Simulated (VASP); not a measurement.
# Molecular dynamics of W (part 4 of 5)

The same run, continued: W (27 atoms in the cell); Kohn-Sham DFT of a periodic cell, PBEsol with D4, VASP PAW PBE potentials, materialsproject (VASP 6.6.1); cutoff 420 eV, 1×1×1 k-mesh, methfessel-paxton of 0.1 eV. The structure derives from an entry of the Crystallography Open Database. The run did not end well. The settings are looser than a standard set-up, so the numbers are not reference values.

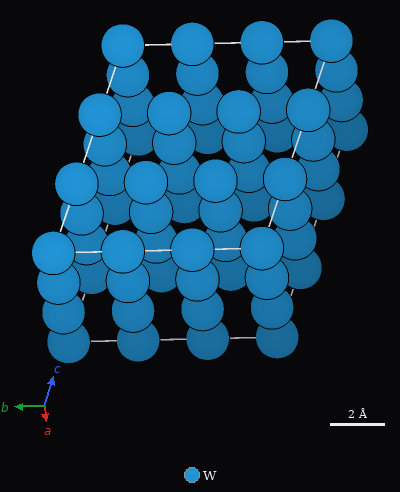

Fig. 1: The structure as given in the input (spheres-only view of the cell of the calculation, seen at an oblique angle).

## Parts of OUTCAR, continued
```
     82     -26.8051      2.00000
     83     -26.8036      2.00000
     84     -26.8031      2.00000
     85     -26.7992      2.00000
     86     -26.6636      2.00000
     87     -26.6620      2.00000
     88     -26.6599      2.00000
     89     -26.6594      2.00000
     90     -26.6572      2.00000
     91     -26.6561      2.00000
     92     -26.6538      2.00000
     93     -26.6500      2.00000
     94     -26.5134      2.00000
     95     -26.5067      2.00000
     96     -26.5056      2.00000
     97     -26.5047      2.00000
     98     -26.5023      2.00000
     99     -26.5008      2.00000
    100     -26.4997      2.00000
    101     -26.4962      2.00000
    102     -26.4939      2.00000
    103     -26.4928      2.00000
    104     -26.4913      2.00000
    105     -26.4890      2.00000
    106     -26.4851      2.00000
    107     -26.4802      2.00000
    108     -26.4704      2.00000
    109       1.6324      2.00000
    110       4.8107      2.00000
    111       4.8213      2.00000
    112       4.8288      2.00000
    113       4.8309      2.00000
    114       4.8330      2.00000
    115       4.8445      2.00000
    116       4.8461      2.00000
    117       4.8491      2.00000
    118       4.8591      2.00000
    119       4.8629      2.00000
    120       4.8750      2.00000
    121       4.8816      2.00000
    122       6.7115      2.00000
    123       6.7445      2.00000
    124       6.7509      2.00000
    125       6.7531      2.00000
    126       6.7573      2.00000
    127       6.7602      2.00000
    128       6.7647      2.00000
    129       6.7693      2.00000
    130       6.7759      2.00000
    131       6.7893      2.00000
    132       6.8130      2.00000
    133       6.8203      2.00000
    134       6.8670      2.00000
    135       6.8727      2.00000
    136       6.8756      2.00000
    137       6.8836      2.00000
    138       6.8998      2.00000
    139       6.9141      2.00000
    140       6.9208      2.00000
    141       6.9343      2.00000
    142       8.1137      2.00000
    143       8.1213      2.00000
    144       8.1285      2.00000
    145       8.1359      2.00000
    146       8.1376      2.00000
    147       8.1480      2.00000
    148       8.1499      2.00000
    149       8.1548      2.00000
    150       8.1663      2.00000
    151       8.1815      2.00000
    152       8.1862      2.00000
    153       8.1883      2.00000
    154       8.5399      2.00000
    155       8.5485      2.00000
    156       8.5545      2.00000
    157       8.5569      2.00000
    158       8.5640      2.00000
    159       8.5695      2.00000
    160       8.5724      2.00000
    161       8.5770      2.00000
    162       8.5814      2.00000
    163       8.5889      2.00000
    164       8.5938      2.00000
    165       8.6001      2.00000
    166       8.6025      2.00000
    167       8.6058      2.00000
    168       8.6156      2.00000
    169       8.6270      2.00000
    170       9.6992      2.00000
    171       9.7431      2.00000
    172       9.7662      2.00000
    173       9.7745      2.00000
    174       9.7851      2.00000
    175       9.7938      2.00000
    176       9.7958      2.00000
    177       9.8050      2.00000
    178       9.8080      2.00000
    179       9.8301      2.00000
    180       9.8438      2.00000
    181       9.8732      2.00000
    182       9.9961      2.00000
    183      10.0037      2.00000
    184      10.0160      2.00000
    185      12.1028      1.59603
    186      12.1120      1.46796
    187      12.1321      1.14899
    188      12.1384      1.04331
    189      12.1462      0.91041
    190      12.1500      0.84674
    191      12.1547      0.76970
    192      12.1574      0.72613
    193      12.1649      0.60669
    194      12.1689      0.54713
    195      12.1935      0.23256
    196      12.2076      0.10436
    197      13.1739     -0.00000
    198      13.1939     -0.00000
    199      13.2074     -0.00000
    200      13.2105     -0.00000
    201      13.2185     -0.00000
 [bands above 201 left out]

------------------------ aborting loop because EDIFF is reached ----------------------------------------

  DFT-D4 for vdW energy calculation

  Edisp (eV):  -11.36065

  FORCE on cell =-STRESS in cart. coord.  units (eV):
  Direction    XX          YY          ZZ          XY          YZ          ZX
  --------------------------------------------------------------------------------------
  -------------------------------------------------------------------------------------
  Total       6.73976     6.37112     5.50545    -0.08546     0.05047    -0.03203
  in kB      25.23644    23.85608    20.61467    -0.31999     0.18898    -0.11994
  external pressure =       23.24 kB  Pullay stress =        0.00 kB

 VOLUME and BASIS-vectors are now :
 -----------------------------------------------------------------------------
  energy-cutoff  :      420.00
  volume of cell :      427.89
      direct lattice vectors                 reciprocal lattice vectors
    -4.747035000  4.747035000  4.747035000     0.000000000  0.105328905  0.105328905
     4.747035000 -4.747035000  4.747035000     0.105328905  0.000000000  0.105328905
     4.747035000  4.747035000 -4.747035000     0.105328905  0.105328905  0.000000000

 POSITION                                       TOTAL-FORCE (eV/Angst)
 -----------------------------------------------------------------------------------
      4.71959      4.75645      4.73501        -0.193893      0.110292     -0.149886
      6.30473     -3.17460      3.18242        -0.013942     -0.020993     -0.455553
      3.15683      3.19242      6.29703        -0.316407     -0.092397      0.250273
      6.31039      3.17443     -3.16773         0.085192     -0.095544      0.142550
      3.15320      0.00508      0.00548         0.168438     -0.409761      0.177254
      4.77562      1.57126     -1.55353        -0.372399      0.229400     -0.065697
      7.90508      1.58806     -1.57696        -0.224734     -0.107506      0.028396
     -0.01413      3.12610      6.33931        -0.085235      0.173363     -0.168308
      1.57760      4.75370      4.73392        -0.126288      0.122977      0.199845
      7.89654      1.57465      1.58243         0.366993      0.345900     -0.241110
      4.74114     -1.56958      4.72801        -0.132374     -0.077637      0.300732
      6.30874      0.00148      3.14411         0.095625     -0.251753     -0.014353
      0.02461      0.00101      3.18261        -0.127041      0.067625     -0.272874
      1.59866      1.57911      1.56058        -0.091904      0.105788      0.377449
      3.16400      3.14789      0.00142         0.210266     -0.158608      0.021067
      1.58274     -1.56558      4.73773         0.154302     -0.054873      0.099160
      3.15948      0.00064      3.15468         0.110552      0.125565      0.041627
      4.77807      1.59390      1.58753        -0.315986     -0.346140     -0.022536
     -3.13921      3.15154      3.15726        -0.253796      0.112283      0.051795
      3.16728      0.00656      6.32640         0.087313      0.113239      0.075812
     -0.01187      6.34310      0.01592         0.134253      0.152367     -0.275520
      3.18387      6.30376      0.00518         0.023301      0.011515      0.166100
      0.02778      3.17265      3.19147         0.040439     -0.118528     -0.177037
      1.58636      4.74829      1.59580         0.263897     -0.045017      0.042037
      4.74747      4.73251      1.57984         0.084151     -0.233004      0.118625
      1.60276      1.59647      4.75014        -0.112210      0.084873     -0.100550
      3.13931      3.15312      3.16243         0.540478      0.225695     -0.139148
 -----------------------------------------------------------------------------------
    total drift:                               -0.001011     -0.030879      0.010148

  FREE ENERGIE OF THE ION-ELECTRON SYSTEM (eV)
  ---------------------------------------------------
  free  energy   TOTEN  =      -372.4083496484 eV

  energy  without entropy=     -372.1484707698  energy(sigma->0) =     -372.32172336

  ENERGY OF THE ELECTRON-ION-THERMOSTAT SYSTEM (eV)
  ---------------------------------------------------
% ion-electron   TOTEN  =      -372.408350  see above
  kinetic energy EKIN   =         0.744046
  kin. lattice  EKIN_LAT=         0.000000  (temperature  221.39 K)
  nose potential ES     =         0.000000
  nose kinetic   EPS    =         0.000000
  ---------------------------------------------------
  total energy   ETOTAL =      -371.664304 eV

--------------------------------------- Ionic step       20  -------------------------------------------

 number of electron     378.0000006 magnetization

 Free energy of the ion-electron system (eV)
  ---------------------------------------------------
  ext. energy  EPLUGINS =         0.00000000
  ---------------------------------------------------
  free energy    TOTEN  =      -361.04243823 eV

  energy without entropy =     -360.78585351  energy(sigma->0) =     -360.95690999

------------------------ aborting loop because hard stop was set ---------------------------------------

  DFT-D4 for vdW energy calculation

  Edisp (eV):  -11.36065

  FORCE on cell =-STRESS in cart. coord.  units (eV):
  Direction    XX          YY          ZZ          XY          YZ          ZX
  --------------------------------------------------------------------------------------
  -------------------------------------------------------------------------------------
  Total       6.75123     6.47478     5.54111    -0.10989     0.07064    -0.00866
  in kB      25.27938    24.24424    20.74820    -0.41149     0.26449    -0.03241
  external pressure =       23.42 kB  Pullay stress =        0.00 kB

 VOLUME and BASIS-vectors are now :
 -----------------------------------------------------------------------------
  energy-cutoff  :      420.00
  volume of cell :      427.89
      direct lattice vectors                 reciprocal lattice vectors
    -4.747035000  4.747035000  4.747035000     0.000000000  0.105328905  0.105328905
     4.747035000 -4.747035000  4.747035000     0.105328905  0.000000000  0.105328905
     4.747035000  4.747035000 -4.747035000     0.105328905  0.105328905  0.000000000

 POSITION                                       TOTAL-FORCE (eV/Angst)
 -----------------------------------------------------------------------------------
      4.72120      4.75508      4.73320        -0.842243      0.450330      0.168335
      6.30259     -3.17335      3.18425         0.362557     -0.222921     -0.702960
      3.15645      3.19175      6.29692        -0.277929     -0.025769      0.209764
      6.30918      3.17504     -3.16769         0.243525     -0.143531      0.162436
      3.15300      0.00295      0.00532         0.251101     -0.201911      0.162435
      4.77474      1.57174     -1.55436        -0.322507      0.188656      0.055947
      7.90551      1.58795     -1.57587        -0.224417     -0.094235     -0.104899
     -0.01133      3.12571      6.33876        -0.794081      0.045591      0.006748
      1.57677      4.75505      4.73275         0.029196     -0.037721      0.343766
      7.89568      1.57428      1.58213         0.529482      0.393676     -0.170010
      4.74104     -1.56873      4.72793        -0.095831     -0.134068      0.359410
      6.30708      0.00110      3.14228         0.343049     -0.208202      0.213942
      0.02441      0.00240      3.18198        -0.097813     -0.084516     -0.202793
      1.59954      1.57888      1.55926        -0.157643      0.148789      0.547505
      3.16388      3.14713      0.00183         0.266973     -0.073259     -0.051429
      1.58263     -1.56455      4.73837         0.143045     -0.103514      0.044932
      3.15894      0.00120      3.15592         0.418724      0.117209     -0.338309
      4.77981      1.59457      1.58690        -0.578242     -0.412131      0.060789
     -3.14095      3.14954      3.15804        -0.117277      0.318248     -0.063767
     -1.57977      4.75323      1.57986         0.060583      0.210766      0.075307
     -0.01174      6.34337      0.01694         0.123696      0.112073     -0.390075
      3.18483      6.30237      0.00572        -0.036867      0.155783      0.075316
      0.02888      3.17370      3.19352        -0.079155     -0.256899     -0.457096
      1.58682      4.74861      1.59704         0.212360     -0.126306     -0.111353
      4.74976      4.73260      1.57929        -0.105484     -0.276149      0.171471
      1.60275      1.59719      4.74874        -0.010666      0.016679      0.079094
      3.13789      3.15264      3.16243         0.755866      0.243332     -0.144505
 -----------------------------------------------------------------------------------
    total drift:                                0.629408     -0.065155     -0.085341

  FREE ENERGIE OF THE ION-ELECTRON SYSTEM (eV)
  ---------------------------------------------------
  free  energy   TOTEN  =      -372.4030872623 eV

  energy  without entropy=     -372.1465025452  energy(sigma->0) =     -372.31755902
```

## CONTCAR
```
W
   1.00000000000000
    -4.7470350000000003    4.7470350000000003    4.7470350000000003
     4.7470350000000003   -4.7470350000000003    4.7470350000000003
     4.7470350000000003    4.7470350000000003   -4.7470350000000003
  W
    27
Direct
    -0.0002739557345178   -0.0041567654584275   -0.0018984906012960
     0.0008244062467480   -0.0007283308373695    0.3296937120825881
    -0.0004866302667647   -0.0042353487304458    0.6687597431309948
     0.0007058603690224    0.3310130265179205   -0.0009737892015523
     0.0011119838406331    0.3327004357581480    0.3326577354832858
     0.0018681193820005    0.3393797626925856    0.6685105390565244
     0.0011686443221337    0.6665338627824186   -0.0000980384573245
    -0.0030187500389458    0.6662242143345947    0.3277805713870335
    -0.0006797385811010    0.6647853333872465    0.6668682595054509
     0.3325318380955147   -0.0015908416284398   -0.0024103116361330
     0.3326741088293324   -0.0026254490356339    0.3340567241246301
     0.3313223738593945   -0.0043415439628947    0.6646488365579611
     0.3353273365640494    0.3378137327600381    0.0026988831199173
     0.3307005385466002    0.3327598174721108    0.3347116779813585
     0.3317130003003303    0.3334096161907408    0.6648237803902945
     0.3341186158600704    0.6657277870225846    0.0018071622741809
     0.3323459669812527    0.6650627447516768    0.3328515060125588
     0.3350958668414996    0.6704812423875148    0.6711522080226867
     0.6644984021513098    0.0019005549101264    0.0012980877652019
     0.6670432219766396   -0.0000411795150598    0.3342965452050125
     0.6697884603256875    0.0004269624403617    0.6668619854018778
     0.6645144374919343    0.3358994860208342   -0.0006778002372130
     0.6703257480766264    0.3390794124492477    0.3370974882101545
     0.6682161862604382    0.3351735191115959    0.6672210282749269
     0.6648731831718663    0.6664485252384301   -0.0014834908635764
     0.6684813884450840    0.6691439481878685    0.3369706675955489
     0.6652093866831618    0.6637554747522268    0.6627747794149067

  0.16070686E-02 -0.13772578E-02 -0.18172599E-02
 -0.21444150E-02  0.12440296E-02  0.18303843E-02
 -0.38171153E-03 -0.67159037E-03 -0.10800968E-03
 -0.12097571E-02  0.60341307E-03  0.38294505E-04
 -0.19831466E-03 -0.21210212E-02 -0.15793590E-03
 -0.88300098E-03  0.47779174E-03 -0.83197819E-03
  0.42566316E-03 -0.10349166E-03  0.10940675E-02
  0.28041524E-02 -0.39450933E-03 -0.54498325E-03
 -0.83085287E-03  0.13501771E-02 -0.11741364E-02
 -0.85564328E-03 -0.36922506E-03 -0.30122525E-03
 -0.98718916E-04  0.85120836E-03 -0.76047632E-04
 -0.16588538E-02 -0.38114740E-03 -0.18294801E-02
 -0.20285400E-03  0.13916233E-02 -0.63581396E-03
  0.87493093E-03 -0.22908525E-03 -0.13262268E-02
 -0.11349430E-03 -0.75578503E-03  0.40846463E-03
 -0.11161946E-03  0.10308223E-02  0.64008915E-03
 -0.53246813E-03  0.55782857E-03  0.12460343E-02
  0.17443822E-02  0.67284976E-03 -0.62765770E-03
 -0.17385072E-02 -0.19979367E-02  0.78061757E-03
 -0.16411656E-04 -0.35719987E-03  0.49791421E-03
  0.12580745E-03  0.26803904E-03  0.10171789E-02
  0.96325238E-03 -0.13990698E-02  0.53884535E-03
  0.11059454E-02  0.10523745E-02  0.20561455E-02
  0.46430290E-03  0.31918787E-03  0.12356770E-02
  0.22931861E-02  0.85995344E-04 -0.54887360E-03
 -0.99125352E-05  0.72774986E-03 -0.14032521E-02
 -0.14221561E-02 -0.47577086E-03 -0.83243161E-06

           1
   1.00000000000000
  0.10000000E+01  0.00000000E+00  0.00000000E+00  0.00000000E+00
  0.99938957E+00  0.99582110E+00  0.99812572E+00
  0.11482309E-02  0.99923859E+00  0.32959888E+00
  0.99943126E+00  0.99571307E+00  0.66864880E+00
  0.77345073E-03  0.33088964E+00  0.99896235E+00
  0.87194378E-03  0.33266291E+00  0.33241344E+00
  0.18308133E-02  0.33919913E+00  0.66846786E+00
  0.12729806E-02  0.66669393E+00  0.99993590E+00
  0.99688229E+00  0.66646217E+00  0.32803438E+00
  0.99933880E+00  0.66457415E+00  0.66692296E+00
  0.33246122E+00  0.99828731E+00  0.99746067E+00
  0.33275576E+00  0.99735614E+00  0.33413598E+00
  0.33108953E+00  0.99529103E+00  0.66443397E+00
  0.33540695E+00  0.33772540E+00  0.28240949E-02
  0.33053672E+00  0.33271228E+00  0.33477970E+00
  0.33167642E+00  0.33344069E+00  0.66473222E+00
  0.33429461E+00  0.66578345E+00  0.19039809E-02
  0.33253597E+00  0.66513790E+00  0.33285418E+00
  0.33510063E+00  0.67059887E+00  0.67140681E+00
  0.66437018E+00  0.17996614E-02  0.90453221E-03
  0.66705804E+00  0.95366214E-05  0.33425719E+00
  0.66992383E+00  0.54735194E-03  0.66690347E+00
  0.66442383E+00  0.33605770E+00  0.99927630E+00
  0.67065317E+00  0.33941247E+00  0.33732482E+00
  0.66837996E+00  0.33535258E+00  0.66730355E+00
  0.66482443E+00  0.66663225E+00  0.99876711E+00
  0.66841024E+00  0.66899510E+00  0.33704628E+00
  0.66515919E+00  0.66360559E+00  0.66257487E+00
  0.00000000E+00  0.00000000E+00  0.00000000E+00
  0.00000000E+00  0.00000000E+00  0.00000000E+00
  0.00000000E+00  0.00000000E+00  0.00000000E+00
  0.00000000E+00  0.00000000E+00  0.00000000E+00
  0.00000000E+00  0.00000000E+00  0.00000000E+00
  0.00000000E+00  0.00000000E+00  0.00000000E+00
  0.00000000E+00  0.00000000E+00  0.00000000E+00
  0.00000000E+00  0.00000000E+00  0.00000000E+00
  0.00000000E+00  0.00000000E+00  0.00000000E+00
  0.00000000E+00  0.00000000E+00  0.00000000E+00
  0.00000000E+00  0.00000000E+00  0.00000000E+00
  0.00000000E+00  0.00000000E+00  0.00000000E+00
  0.00000000E+00  0.00000000E+00  0.00000000E+00
  0.00000000E+00  0.00000000E+00  0.00000000E+00
  0.00000000E+00  0.00000000E+00  0.00000000E+00
  0.00000000E+00  0.00000000E+00  0.00000000E+00
  0.00000000E+00  0.00000000E+00  0.00000000E+00
  0.00000000E+00  0.00000000E+00  0.00000000E+00
  0.00000000E+00  0.00000000E+00  0.00000000E+00
  0.00000000E+00  0.00000000E+00  0.00000000E+00
  0.00000000E+00  0.00000000E+00  0.00000000E+00
  0.00000000E+00  0.00000000E+00  0.00000000E+00
  0.00000000E+00  0.00000000E+00  0.00000000E+00
  0.00000000E+00  0.00000000E+00  0.00000000E+00
  0.00000000E+00  0.00000000E+00  0.00000000E+00
  0.00000000E+00  0.00000000E+00  0.00000000E+00
  0.00000000E+00  0.00000000E+00  0.00000000E+00
  0.00000000E+00  0.00000000E+00  0.00000000E+00
  0.00000000E+00  0.00000000E+00  0.00000000E+00
```

Run time: the PBEsol+D4 dynamics run behind this (27 atoms in its input) was stopped at its time limit after 26 min of wall time on one MPI rank of Intel Xeon Platinum 8559C (Emerald Rapids). Command: `mpirun -np 1 vasp_std > vasp.out`. The host was shared with other jobs.
